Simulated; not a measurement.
System: HgPt, space group P4/mmm (No. 123).

Structure:
```yaml
crystal:
  lattice:
    - [2.97100, 0.00000, 0.00000]
    - [0.00000, 2.97100, 0.00000]
    - [0.00000, 0.00000, 3.82500]
  atoms:
    - { symbol: Hg, position: [0.00000, 0.00000, 0.00000] }
    - { symbol: Pt, position: [0.50000, 0.50000, 0.50000] }
```

How it was computed, with an electronic-structure code: one atom of a crystal moved over a plane, all else fixed, by plane-wave density functional theory with PAW datasets, free energies less that of the undisturbed cell. Level: PBEsol, no spin polarisation.

- wave cutoff: 420 eV
- k mesh: 16×16×12
- occupations: Gaussian
- smearing width: 0.15 eV
- k shift: (0, 0, 0) (mesh steps)
- start: as given
- moved atom: 1
- direction 1: (0.7071, 0.7071, 0) (Cartesian unit vector)
- direction 2: (0, 0, 1) (Cartesian unit vector)

What does the calculation give for the map of the energy change over displacement d2 and displacement d1? The grid: displacement d2 −0.2, −0.1, 0, 0.1, 0.2 Å; displacement d1 −0.2, −0.1, 0, 0.1, 0.2 Å.

At the origin the energy is lower than all eight neighbouring grid points, so a minimum lies at or close to the given structure. The energy change is least, 0.0000 eV/cell, at displacement d2 of 0 Å and displacement d1 of 0 Å, and largest, 0.3032 eV/cell, at displacement d2 of −0.2 Å and displacement d1 of −0.2 Å (and at equivalent points). Near the origin the softest direction lies along displacement d1; the curvature across the valley is 2.1 times that along it.

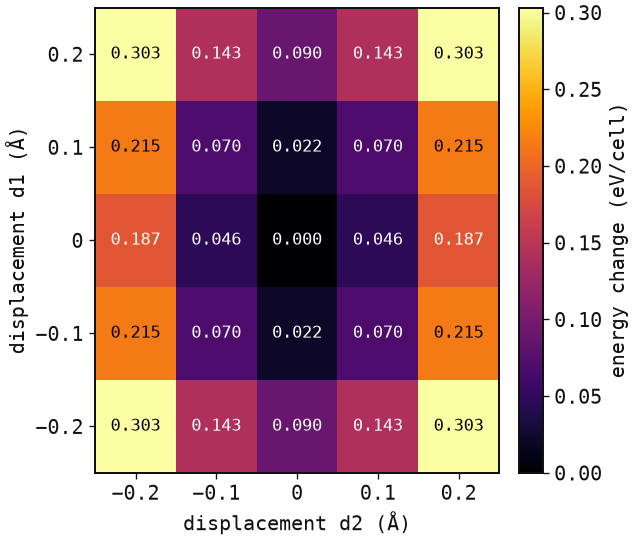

Caveats: reference crystal is not relaxed.

Time and hardware: 9 of the runs behind this (PBEsol single point; inputs of 2 atoms) took 23 s to 1.9 min of wall time each (median 68 s), on one thread of Arm Neoverse N1. Launch command: `dft run input.yaml --threads 1 --pin off --max-ram 2560MiB --backend cpu --events-out ev --progress --plain --runs-dir out`. The hosts were shared, and the program was a development build.
